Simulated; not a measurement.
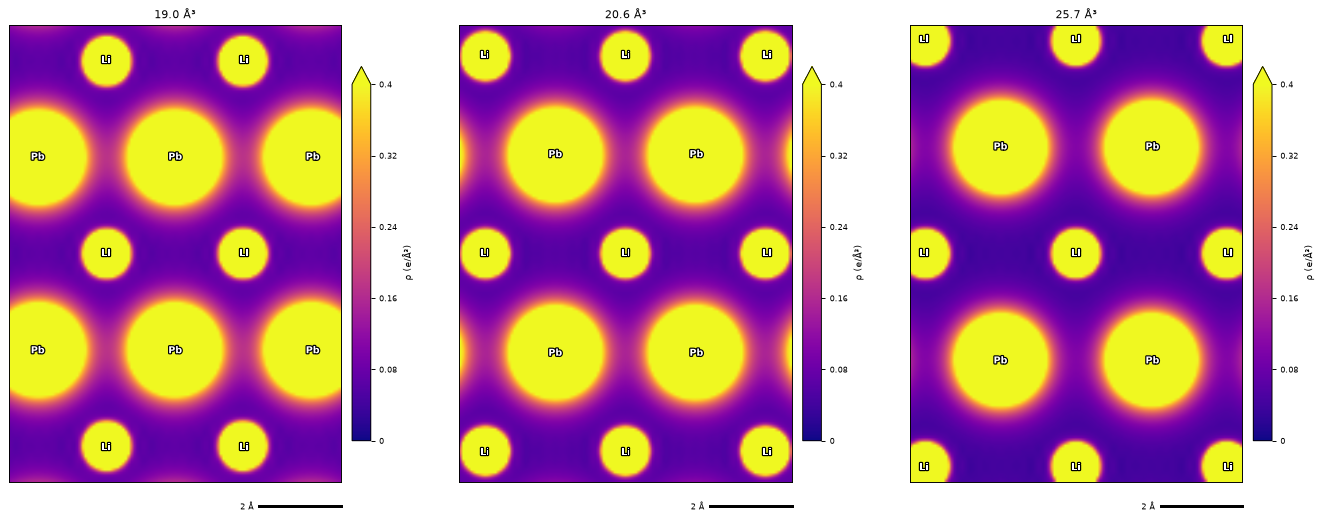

LiPb. The valence pseudo-density of cells scaled evenly to different volumes (given per atom above each panel), on the (101) plane of each (indices in the axes of the cell below), at one length scale and on one colour scale.

Computed without spin polarisation.

Level of theory: DFT r2SCAN, scalar-relativistic, plane waves, PAW.

Core electrons are frozen (PAW), and the valence fields are smoothed inside the atomic spheres.

The largest cell:

```
Li Pb
1.0
     2.61818    1.51160    2.16580
    -2.61818    1.51160    2.16580
     0.00000   -3.02321    2.16580
Li Pb
1 1
Direct
  0.50000 0.50000 0.50000
  0.00000 0.00000 0.00000
```

| volume (Å³/atom) | Li–Pb contact in the plane (Å) | ρ at its midpoint (e/Å³) | pressure (GPa) | 
| --- | --- | --- | --- |
| 19.04 | 2.905 | 0.177 | 7.7 | 
| 20.59 | 2.982 | 0.157 | 3.3 | 
| 23.92 | 3.135 | ? | ? | 
| 25.71 | 3.211 | 0.111 | −3.7 | 

Estimate the missing row, and compare with the calculation.

Over the known rows ln ρ falls by 1.52 per Å of Li–Pb distance (a least-squares line), which gives 0.125 e/Å³ at 3.135 Å; the calculation gives 0.124 e/Å³. For the pressure, a straight line in volume between the neighbouring rows gives −1.3 GPa; the calculation gives −2.2, lower because pressure rises ever faster on compression.

Run times: 4 timed runs behind this (r2SCAN single point; inputs of 2 atoms) took 21 to 27 s of wall time each, on one thread of Arm Neoverse V1. Launch command: `dft run input.yaml --threads 1 --pin off --max-ram 2560MiB --backend cpu --events-out ev --progress --plain --runs-dir out`. The hosts were shared, so the times are rough. The program was a development build.
